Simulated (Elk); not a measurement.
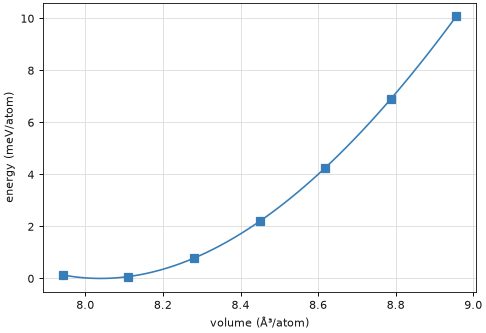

The figure shows the energy against volume for LiH, space group Fm-3m (No. 225).

Starting cell:
```yaml
crystal:
  lattice:
    - [0.00000, 2.03675, 2.03675]
    - [2.03675, 0.00000, 2.03675]
    - [2.03675, 2.03675, 0.00000]
  atoms:
    - { symbol: Li, position: [0.00000, 0.00000, 0.00000] }
    - { symbol: H, position: [0.50000, 0.50000, 0.50000] }
```

Calculation (Elk 11.2.3 (patched build)): all-electron LAPW DFT, no spin polarisation; energies at scaled volumes of the given cell, shape and fractions fixed, counted from the fit's minimum, third-order Birch-Murnaghan fit. Level: PBE.

| setting | value |
| --- | --- |
| k mesh | 11×11×11 |
| occupations | Fermi–Dirac |
| smearing width | 0.05 eV |
| potentials | APW+lo converged |
| program settings | rgkmax 10 |

This calculation gives: equilibrium volume 8.04 Å³/atom and bulk modulus 36.1 GPa.

Now Li is replaced by Rh on all its sites, which gives HRh in the same structure. What happens?

The equilibrium volume rises from 8.04 to 8.23 Å³/atom (+2.4 %) and the bulk modulus rises from 36.1 to 230.0 GPa (+537 %).

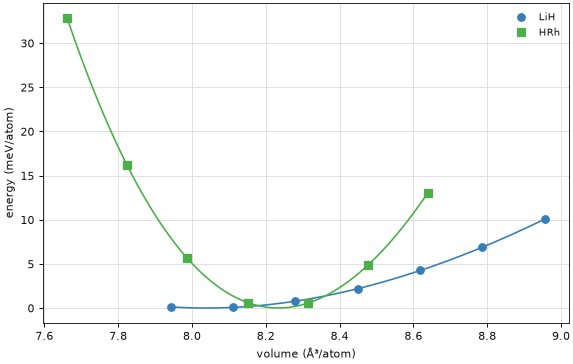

The two results together.

V0 and the bulk modulus come from third-order Birch–Murnaghan fits.

Run times: of two timed runs behind this (PBE single point; inputs of 2 atoms), the shorter needed 4.2 min of wall time and the longer 5.2 min, on 4 threads of Arm Neoverse V1. Launch command: `OMP_NUM_THREADS=4 elk`. The hosts were shared with other jobs, which can slow a run.
